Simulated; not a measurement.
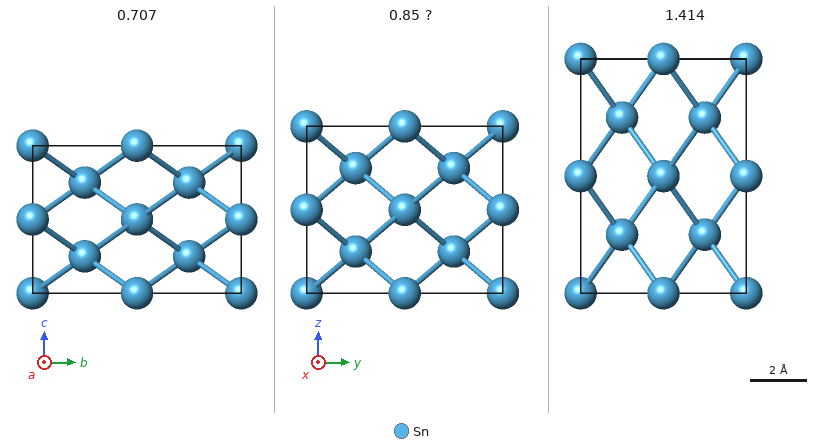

Energy scan for a crystal of Sn (Fd-3m), in which the ratio of the cell's length along z to its lengths across, counted as 1 for the reference, is changed at fixed volume (a tetragonal or Bain path), with the atoms kept at their fractional coordinates. x, y and z are the Cartesian axes of the input. The picture is a ball-and-stick view of the conventional cell (4 times the calculation's cell), seen along the a axis. Lengths and directions refer to the drawn axes.

Level of theory: DFT PBE, scalar-relativistic, plane waves, PAW. (plane-wave cutoff 420 eV; k-point mesh 18 × 18 × 18; occupations gaussian; smearing width 0.15 eV; no spin polarisation). Energies (free energies at the smearing named) are counted from the relaxed crystal.

```tsv
axial ratio over its reference value	ΔE (meV/atom)
0.707	148.9
0.780	93.7
0.850	?
1.000	0.0
1.200	82.1
1.414	253.8
```

> One row is withheld. What is its energy?

A straight line between the two neighbours gives 63.9 meV/atom. A cubic through the four nearest rows (0.707, 0.780, 1.000, 1.200) gives, with Lagrange weights, (−0.3485)(148.9) + (1.1130)(93.7) + (0.2718)(0.0) + (−0.0363)(82.1) = 49.4 meV/atom. The calculation gives 47.1 meV/atom, so the cubic is 2.3 meV/atom too high and the straight line 16.8 meV/atom too high, as the curve bends upwards here.

The whole profile:

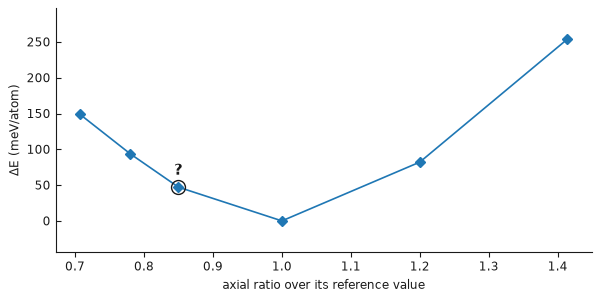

Cost: 6 of the runs behind this (PBE single point; inputs of 2 atoms) needed 14 to 40 s of wall time each (median 31 s), on one thread of Intel Xeon Platinum 8375C (Ice Lake). Launch command: `dft run input.yaml --threads 1 --pin off --max-ram 2560MiB --backend cpu --events-out ev --progress --plain --runs-dir out`. The hosts were shared with other jobs. The program was a development build.
